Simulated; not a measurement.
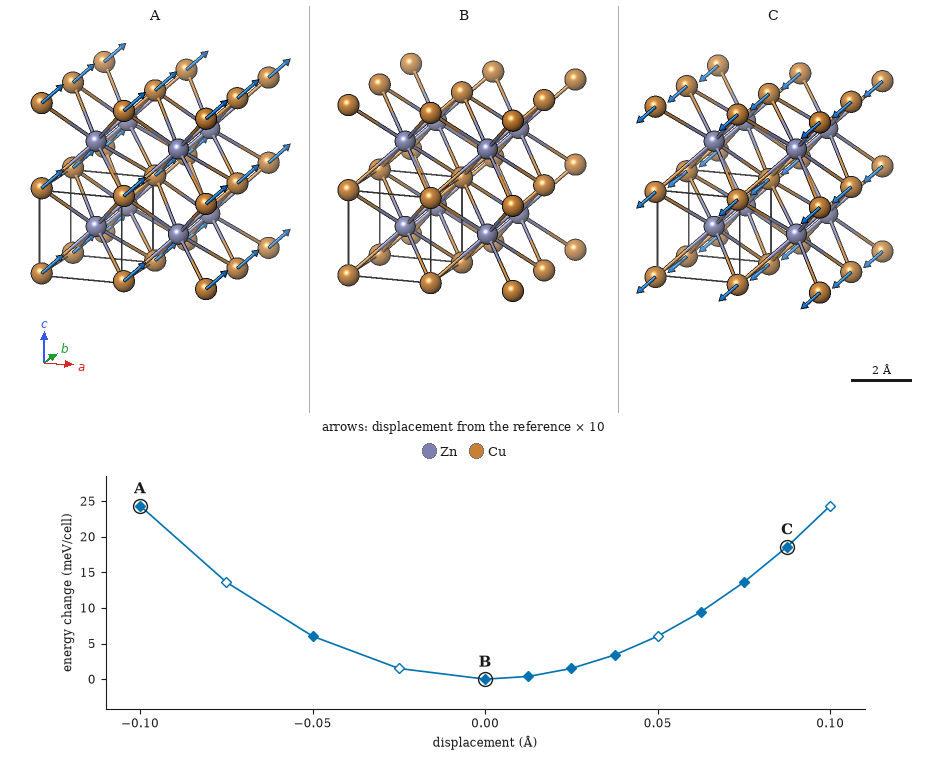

A scan of a crystal of ZnCu (Pm-3m): the whole Cu sublattice is shifted rigidly, towards the nearest copy of atom 1 (Zn) at 2.550 Å, all else fixed. The lettered frames are marked on the plot. Hollow markers are points alike by symmetry, not computed again. Style: ball-and-stick. Shown: the cell of the calculation, repeated 2 × 2 × 2 with one cell outlined, slightly off an axis. Blue arrows: displacements from the reference.

Level of theory: DFT PBE, scalar-relativistic, plane waves, PAW. Set-up: plane-wave cutoff 420 eV; k-point mesh 16 × 16 × 16; occupations gaussian; smearing width 0.15 eV; no spin polarisation. Energies (free energies at the smearing named) are counted from the cell as listed in its source, which wasn't relaxed.

Describe the profile.

Of the computed points the lowest is at the displacement 0.00 Å, 0.0 meV/cell. At the ends of the scan the energy is 24.4 meV/cell (−0.10 Å) and 24.4 meV/cell (0.10 Å). A fit over the points gives a curvature at zero of about 4.8 eV/Å² per cell. The well is symmetric. At the highest point the shortest interatomic distance is 2.45 Å, against 2.55 Å in the reference. The distortion takes the space group from Pm-3m to R3m.

Run times: 9 of the runs behind this (PBE single point; inputs of 2 atoms) took 5 to 25 s of wall time each (median 17 s), on one thread of Arm Neoverse V1. Launch command: `dft run input.yaml --threads 1 --pin off --max-ram 2560MiB --backend cpu --events-out ev --progress --plain --runs-dir out`. The hosts were shared, and the program was a development build.
